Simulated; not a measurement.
A periodic structure is given below.

```cif
data_structure
_symmetry_space_group_name_H-M 'P m -3 m'
_symmetry_Int_Tables_number 221
_cell_length_a 3.6730
_cell_length_b 3.6730
_cell_length_c 3.6730
_cell_angle_alpha 90.000
_cell_angle_beta 90.000
_cell_angle_gamma 90.000
_cell_volume 49.55
loop_
_atom_site_label
_atom_site_type_symbol
_atom_site_symmetry_multiplicity
_atom_site_Wyckoff_symbol
_atom_site_fract_x
_atom_site_fract_y
_atom_site_fract_z
_atom_site_occupancy
Sm1 Sm 1 b 0.50000 0.50000 0.50000 1
Ag1 Ag 1 a 0.00000 0.00000 0.00000 1
```

> What does this file describe?

The structure is one of SmAg. Space group Pm-3m (No. 221), lattice primitive cubic. This arrangement goes by the name caesium chloride (CsCl, B2) type. Cell content 1 Sm, 1 Ag; Z = 1. Sm is linked to eight Ag in a cubic arrangement at 3.18 Å. Around each Ag lie eight Sm in a cubic arrangement at 3.18 Å. The bonds build a three-dimensional framework.

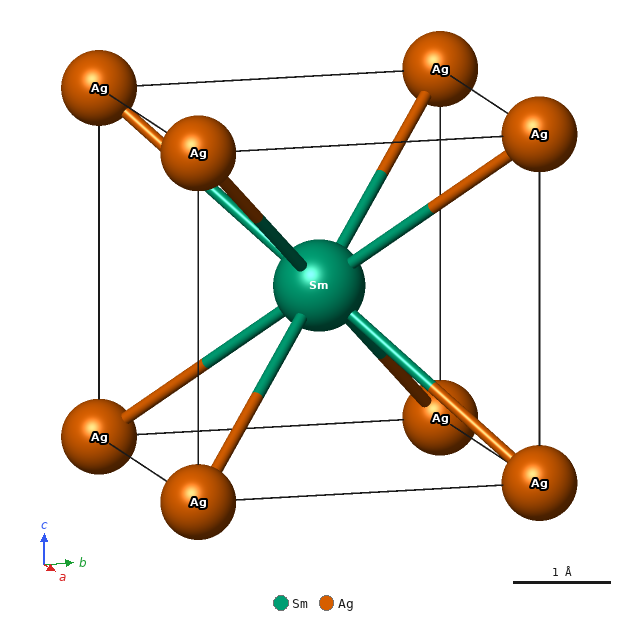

The structure above is drawn in ball-and-stick style and viewed slightly off an axis. The conventional unit cell is drawn as a box. Colours: samarium teal, silver orange.

It goes back to a structure as deposited in the Crystallography Open Database. Earlier steps of the study may have refined or changed the cell and positions. The program was used for an electronic-structure calculation on it.

At this level of theory the cell isn't at rest (compressed, at 5 GPa), so its distances can differ from those at equilibrium, the more so the softer the solid.

The run behind this (2 atoms in its input) needed 59 s (wall time) on one thread (processor not recorded). Command: `dft run input.yaml --threads 1 --pin off --max-ram 3072MiB --backend cpu --events-out ev --progress --plain --runs-dir out`. The program was a development build.
